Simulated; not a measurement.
# TaC (Fm-3m): bands and what follows from them

Aim: the bands of TaC (Fm-3m) near the Fermi level, with what follows from them: the Fermi surface and transport coefficients.

Computed with an electronic-structure code (DFT r²SCAN, scalar-relativistic, plane waves, PAW, unless a step's input says otherwise).

2 further runs of the same task are left out: 2 set aside as unsound or not needed.

**What is known from experiment.**

Rietveld refinement of X-ray data from a commercial powder gives $a = 4.4557 \pm 0.0001$ Å at room temperature [1]. A 150 nm sputtered (111) film on sapphire, annealed at 1600 °C, is slightly rhombohedral, with a cell angle of 89.7° [2]; this describes the supported film, not the bulk cubic phase.

Magnetic susceptibility places the superconducting transition at 10.3 K both in loose powder [1] and in a flux-grown single crystal [3]. An s-wave fit to the crystal's specific heat gives a lower 9.7 K [3]. A 3 nm epitaxial (111) film on 4H-SiC has its resistive transition at 9.1 K, which the source considers consistent with stoichiometric cubic TaC [4]. Carbon vacancies, common in this carbide, lower the transition temperature.

The normal-state electronic specific-heat coefficient is $3.1 \pm 0.8$ mJ mol$^{-1}$ K$^{-2}$ for pressed powder [1]. The crystal gives 2.21 mJ mol$^{-1}$ K$^{-2}$, from a fit that left the coefficient free in case part of the sample was not superconducting [3]. Electron-phonon coupling raises this coefficient above the bare band-structure value by a factor $1+\lambda$.

The coupling constant $\lambda$, derived from the McMillan formula with $\mu^* = 0.13$, is $0.65 \pm 0.03$ for the powder [1] and 0.986 for the crystal [3]. With nearly equal transition temperatures, the difference lies in the Debye temperatures used; the larger $\lambda$ rests on a resistive one that is unusually low for so stiff a carbide, and is therefore doubtful.

Sources

[1] "Superconductivity and topological aspects of the rock-salt carbides NbC and TaC" (2020, arXiv:2006.02321)
[2] "Designing low-cost TaC virtual substrates for $Al_xGa_{1-x}N$ epitaxy" (2022, arXiv:2208.11769)
[3] "Superconductivity in centrosymmetric topological superconductor candidate TaC" (2021, arXiv:2102.02003)
[4] "Bottom-up growth of monolayer honeycomb SiC" (2023, arXiv:2301.06498)

The runs below aren't set against these values.

## Step 1: The structure to begin with

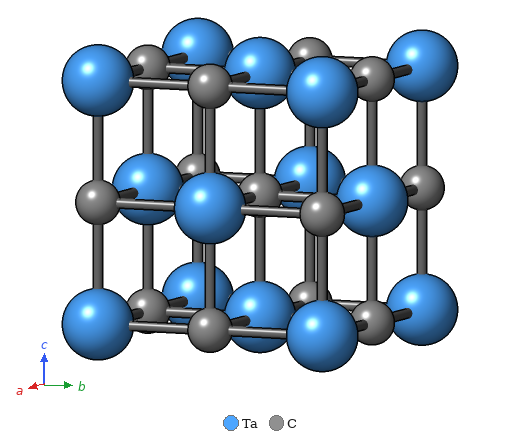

The starting structure, seen slightly off an axis (tantalum blue, carbon grey). Atoms on the faces are drawn again on the opposite ones. The cell drawn here is the conventional one.

Coordinates:

```cif
data_structure
_symmetry_space_group_name_H-M 'P 1'
_symmetry_Int_Tables_number 1
_cell_length_a 3.1495
_cell_length_b 3.1495
_cell_length_c 3.1495
_cell_angle_alpha 60.000
_cell_angle_beta 60.000
_cell_angle_gamma 60.000
_cell_volume 22.09
loop_
_atom_site_label
_atom_site_type_symbol
_atom_site_fract_x
_atom_site_fract_y
_atom_site_fract_z
_atom_site_occupancy
Ta1 Ta 0.00000 0.00000 0.00000 1
C1 C 0.50000 0.50000 0.50000 1
```

The cell is the deposited one, not relaxed. An earlier run on this cell at r²SCAN gave 1.89 GPa at 11.045 Å³/atom (14×14×14 mesh), a metal on this mesh.

## Step 2: Bands on a fine mesh, Fermi surface

Contents of input.yaml:

```yaml
crystal:
  lattice:
    - [0.0, 2.226998583, 2.226998583]
    - [2.226998583, 0.0, 2.226998583]
    - [2.226998583, 2.226998583, 0.0]
  atoms:
    - { symbol: Ta, position: [0.0, 0.0, 0.0] }
    - { symbol: C, position: [0.5, 0.5, 0.5] }
basis:
  ecutwfc: 500
  ecutrho_ratio: 4
kpoints:
  mp_grid: { grid: [14, 14, 14] }
hamiltonian:
  xc: r2scan
scf:
  occupations: { method: gaussian, width: 0.05 }
output:
  forces: true
  stress: true
  eigenvalues: true
  eigenstates:
    nscf_kmesh: { grid: [24, 24, 24] }
    de_dk: true
    e_range: [-2.5, 2.5]
  write_density: true
  write_potential: true
  elf: true
  volumetric_format: npy
```

Run with:

```console
> dft run input.yaml --threads 4 --pin off --max-ram 9216MiB --backend cpu --events-out ev --progress --plain --runs-dir out
```

Output (excerpt; [...] marks lines left out):

```text
Warning: RAYON_NUM_THREADS=4 ignored (pool sized by the plan → 4); use --threads N
[...]
Pseudopotentials: kind: paw
Pseudopotential: Ta, paw, valence charge 13, recommended cutoff 500 eV (meta_gga), Ta.paw
Pseudopotential: C, paw, valence charge 4, recommended cutoff 500 eV (meta_gga), C.paw
Functional definition: r2SCAN
[...]
Crystal: 2 atoms, lattice volume = 22.090 Å³
Basis set: ecut = 500 eV, 537 PW (Γ), exchange–correlation on 96×96×96 points (64 copies of the dense FFT grid, shifted against one another)
Bands: 13, of which v1, the nominal top of the filled ones, is band 9 counted from 1 (8 counted from 0)
Symmetry: 48 space group operations
Space group: Fm-3m (ITA 225), of the structure as read, at distance tolerance 2.8e-5 Å
k-points: 104 of 2744
[...]
SCF iter   1: F=—  HF=-10197.309467 eV  |F-HF|=—  |Δ(HF+E_count)|=         —  Δρ=6.80e-3  dr2=3.77e-3  dr2_τ=1.54e-1  ethr=1.77e-3  ⟨swp⟩=6.0  Hψ=7727  notcnv=0
[...]
SCF iter   9: F=-10197.357890 eV  HF=-10197.357890 eV  |F-HF|=1.27e-11  |Δ(HF+E_count)|=  1.93e-10  Δρ=1.77e-7  dr2=5.97e-12  dr2_τ=7.11e-13  ethr=1.00e-12  ⟨swp⟩=6.7  Hψ=7185  notcnv=0
[...]
NSCF: frozen V_eff on 413 k-points
SCF converged after 9 iterations
Free energy (F): -10197.357890 eV
[...]
E sigma→0 (E₀):  -10197.357057 eV
Entropy (-TS):   -0.001666 eV (-0.833 meV/atom)
Fermi energy:    20.207987 eV
[...]
--- Forces (eV/Å), atoms counted from 1 ---
  atom   1  Ta    -0.00000000     0.00000000    -0.00000000
  atom   2  C      0.00000000    -0.00000000     0.00000000
[...]
--- Stress (GPa, compression-positive) ---
        1.885864      -0.000000      -0.000000
        0.000000       1.885864       0.000000
        0.000000       0.000000       1.885864
  P = ⅓ Tr σ = 1.8859 GPa (18.859 kbar)
--- Band table (eV; the first three rows and the last of 104) ---
  k-point 0: bands = ["-50.6559", "-16.2561", "-16.2561", "-16.2561", "4.3790", "18.7508", "18.7508", "18.7508", "19.4633", "19.4633", "19.4633", "20.7439", "20.7439"]
[...]
--- Fermi surface from the table of eigenstates, both spin states counted (twice the sheets' area in a run without spin) ---
  How far the three rows differ hints at the mesh's error and does not bound it.
  reading                E - E_F (eV)   area (Å⁻²)  resistivity times mean free path along x, y, z (Ω·m²), under one mean free path over the surface
  by tetrahedra               -0.0825       43.782  6.9827e-16  6.9827e-16  6.9827e-16
  by the states' slopes  not read: the table lacks a row of a band that the level cuts (widen output.eigenstates.e_range, raise output.eigenstates.top_band)
  on every second point       -0.0576       43.008  7.1083e-16  7.1083e-16  7.1083e-16
```

Wall time 8.8 s (4 threads of Intel Xeon at 2.50GHz (Skylake/Cascade Lake), shared host); peak memory 0.47 GiB.

In short: volume 11.045 Å³/atom, pressure 1.89 GPa, no gap.

Bands that cross the Fermi level on the 24×24×24 mesh (edges cut at 2.5 eV from it):

| spin | band | lowest (eV) | highest (eV) |
| --- | --- | --- | --- |
| both | 9 | -2.49 | 2.43 |
| both | 10 | -0.98 | 2.49 |
| both | 11 | -0.74 | 2.49 |

Axes a, b and c in the maps are those of this run's conventional cell (a, b, c = 4.454, 4.454, 4.454 Å).

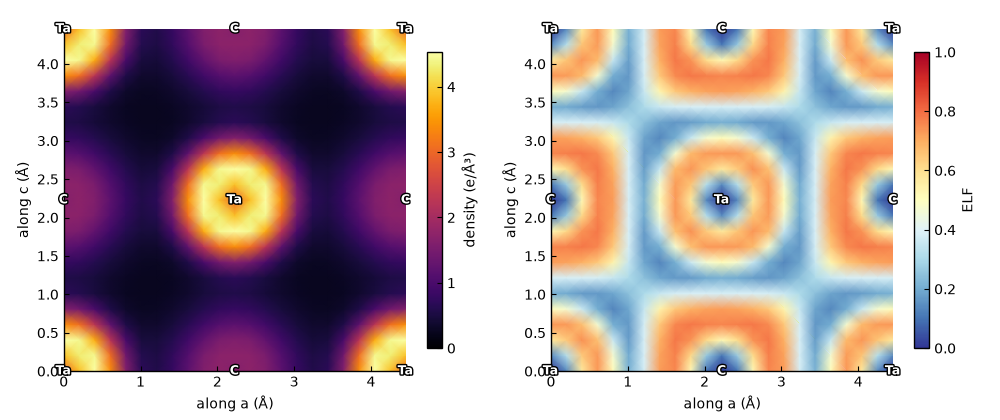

Density (left) and ELF (right) in a lattice plane of the grid's cell (edges 4.45 and 4.45 Å, at 0.000 of the third edge), which holds Ta and C. Only atoms in the plane are labelled. Both are smooth fields of the valence electrons: close to the nuclei they are not physical.

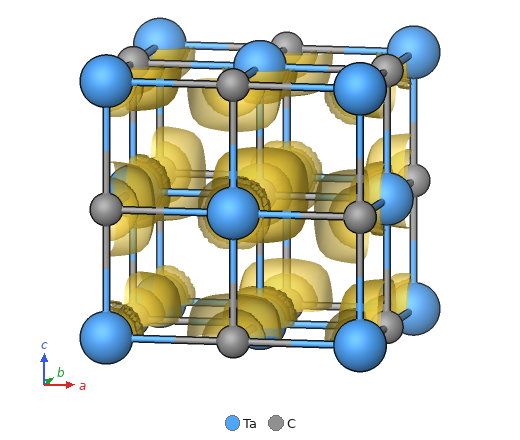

Surface of ELF = 0.72, drawn in one cell.

Maxima of ELF outside the ion cores: 0.78 in the shell around C, 0.7 Å from C.

## Step 3: States of the whole zone by energy, transport at constant relaxation time

Changes to input.yaml since step 2:

```diff
@@ -21,9 +21,2 @@
   eigenvalues: true
-  eigenstates:
-    nscf_kmesh: { grid: [24, 24, 24] }
-    de_dk: true
-    e_range: [-2.5, 2.5]
-  write_density: true
-  write_potential: true
-  elf: true
-  volumetric_format: npy
+  states_by_energy: { minimum_broadening: 0.025 }
```

Run with:

```console
> dft run input.yaml --threads 4 --pin off --max-ram 9216MiB --backend cpu --events-out ev --progress --plain --runs-dir out
```

Output (excerpt; [...] marks lines left out):

```text
Warning: RAYON_NUM_THREADS=4 ignored (pool sized by the plan → 4); use --threads N
[...]
Pseudopotentials: kind: paw
Pseudopotential: Ta, paw, valence charge 13, recommended cutoff 500 eV (meta_gga), Ta.paw
Pseudopotential: C, paw, valence charge 4, recommended cutoff 500 eV (meta_gga), C.paw
Functional definition: r2SCAN
[...]
Crystal: 2 atoms, lattice volume = 22.090 Å³
Basis set: ecut = 500 eV, 537 PW (Γ), exchange–correlation on 96×96×96 points (64 copies of the dense FFT grid, shifted against one another)
Bands: 13, of which v1, the nominal top of the filled ones, is band 9 counted from 1 (8 counted from 0)
Symmetry: 48 space group operations
Space group: Fm-3m (ITA 225), of the structure as read, at distance tolerance 2.8e-5 Å
k-points: 104 of 2744
[...]
SCF iter   1: F=—  HF=-10197.309467 eV  |F-HF|=—  |Δ(HF+E_count)|=         —  Δρ=6.80e-3  dr2=3.77e-3  dr2_τ=1.54e-1  ethr=1.77e-3  ⟨swp⟩=6.0  Hψ=7727  notcnv=0
[...]
SCF iter   7: F=-10197.357890 eV  HF=-10197.357890 eV  |F-HF|=1.48e-8  |Δ(HF+E_count)|=   2.61e-7  Δρ=1.22e-5  dr2=3.50e-8  dr2_τ=6.70e-10  ethr=5.88e-10  ⟨swp⟩=5.6  Hψ=6203  notcnv=0
[...]
NSCF: frozen V_eff on 8 k-points
SCF converged after 7 iterations
Free energy (F): -10197.357890 eV
[...]
E sigma→0 (E₀):  -10197.357057 eV
Entropy (-TS):   -0.001666 eV (-0.833 meV/atom)
Fermi energy:    20.208008 eV
[...]
--- Forces (eV/Å), atoms counted from 1 ---
  atom   1  Ta    -0.00000000     0.00000000     0.00000000
  atom   2  C      0.00000000    -0.00000000     0.00000000
[...]
--- Stress (GPa, compression-positive) ---
        1.885712      -0.000000       0.000000
        0.000000       1.885712      -0.000000
       -0.000000      -0.000000       1.885712
  P = ⅓ Tr σ = 1.8857 GPa (18.857 kbar)
--- Band table (eV; the first three rows and the last of 104) ---
  k-point 0: bands = ["-50.6560", "-16.2562", "-16.2562", "-16.2562", "4.3791", "18.7508", "18.7508", "18.7508", "19.4635", "19.4635", "19.4635", "20.7440", "20.7440"]
[...]
```

It took 3.2 min on 4 threads of Intel Xeon at 2.50GHz (Skylake/Cascade Lake), shared host; peak memory 0.98 GiB.

In short: volume 11.045 Å³/atom, pressure 1.89 GPa, no gap.

A script then sums the file of states by energy over Fermi windows, for rigid-band transport at a constant relaxation time τ. Negative carriers are holes, and the chemical potential counts from the run's Fermi level:

| T (K) | electrons added (10¹⁹ cm⁻³) | chemical potential (eV) | σ/τ xx (10²⁰/Ω m s) | Seebeck xx (μV/K) | Lorenz xx (10⁻⁸ V²/K²) |
| --- | --- | --- | --- | --- | --- |
| 300 | 0 | -0.091 | 14.7 | -2 | 2.44 |
| 300 | 1 | -0.091 | 14.7 | -2 | 2.44 |
| 300 | -1 | -0.092 | 14.7 | -2 | 2.44 |
| 300 | 10 | -0.088 | 14.7 | -2 | 2.44 |
| 300 | -10 | -0.095 | 14.7 | -2 | 2.44 |
| 300 | 100 | -0.054 | 14.9 | -2 | 2.44 |
| 300 | -100 | -0.129 | 14.5 | -2 | 2.44 |
| 600 | 0 | -0.092 | 14.7 | -5 | 2.44 |
| 600 | 1 | -0.092 | 14.7 | -5 | 2.44 |
| 600 | -1 | -0.092 | 14.7 | -5 | 2.44 |
| 600 | 10 | -0.088 | 14.7 | -5 | 2.44 |
| 600 | -10 | -0.096 | 14.7 | -5 | 2.44 |
| 600 | 100 | -0.055 | 14.9 | -5 | 2.44 |
| 600 | -100 | -0.129 | 14.5 | -5 | 2.44 |
| 900 | 0 | -0.093 | 14.7 | -7 | 2.43 |
| 900 | 1 | -0.093 | 14.7 | -7 | 2.43 |
| 900 | -1 | -0.094 | 14.7 | -7 | 2.43 |
| 900 | 10 | -0.090 | 14.7 | -7 | 2.43 |
| 900 | -10 | -0.097 | 14.7 | -7 | 2.43 |
| 900 | 100 | -0.056 | 14.9 | -7 | 2.43 |
| 900 | -100 | -0.131 | 14.5 | -7 | 2.43 |

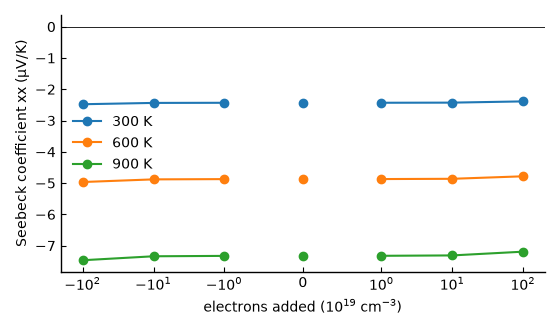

Seebeck coefficient against doping.

## Step 4: Results

| quantity | value |
| --- | --- |
| Fermi-surface area, spins summed | 43.78 Å⁻² |
| resistivity × mean free path, xx and zz | 0.70, 0.70 × 10⁻¹⁵ Ω m² |
| largest S²σ/τ along x | at 900 K with 100 × 10¹⁹ cm⁻³ holes, S = -7 μV/K |

What this shows: On the fine mesh the Fermi surface has sheets from 3 bands. Among the cases computed, S²σ/τ along x is largest at 900 K for hole doping of 100 × 10¹⁹ cm⁻³. That is the edge of the range tried, not a located peak. Spin–orbit coupling is left out, though the cell holds Ta; in elements this heavy it can shift levels and gaps by tenths of an eV.
